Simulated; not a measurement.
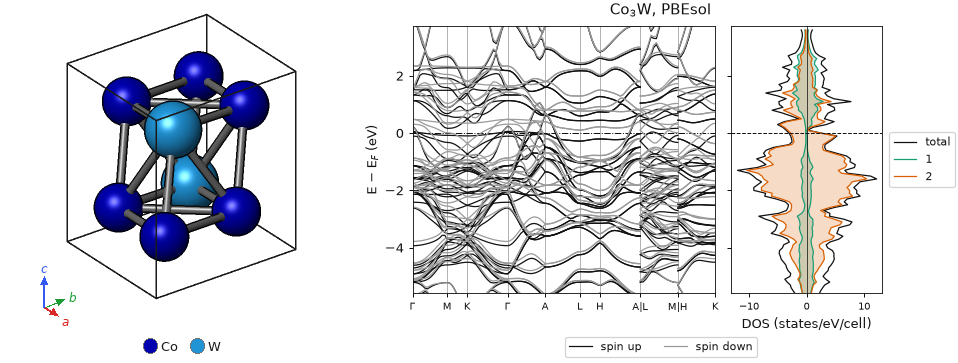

Band structure and density of states, beside the structure. Energies are counted from the Fermi level. The partial curves are projected on Löwdin-orthogonalised atomic shells. Spin-down states are drawn negative.

Calculation on Co3W, space group P6_3/mmc (No. 194), 8 atoms in the cell.

Level of theory: DFT PBEsol, scalar-relativistic, plane waves, PAW, spin-polarised, 12×12×10 k mesh, Gaussian smearing of 0.1 eV.

**The numbered curves are projections. Which is which? The candidates: Co 3d, W 5d.**

1 is W 5d; 2 is Co 3d.

**Does this material conduct, going by its bands?**

A metal: bands cross the Fermi level along this path.

Spin-orbit coupling is left out, which matters for W.

Timing: the run behind this (8 atoms in its input, 3 SCF iterations) needed 2.1 min of wall time on 2 threads of AMD EPYC 9R45 (Zen 5), with a peak memory of 2 GiB. The host was shared with other jobs. The program was a development build.
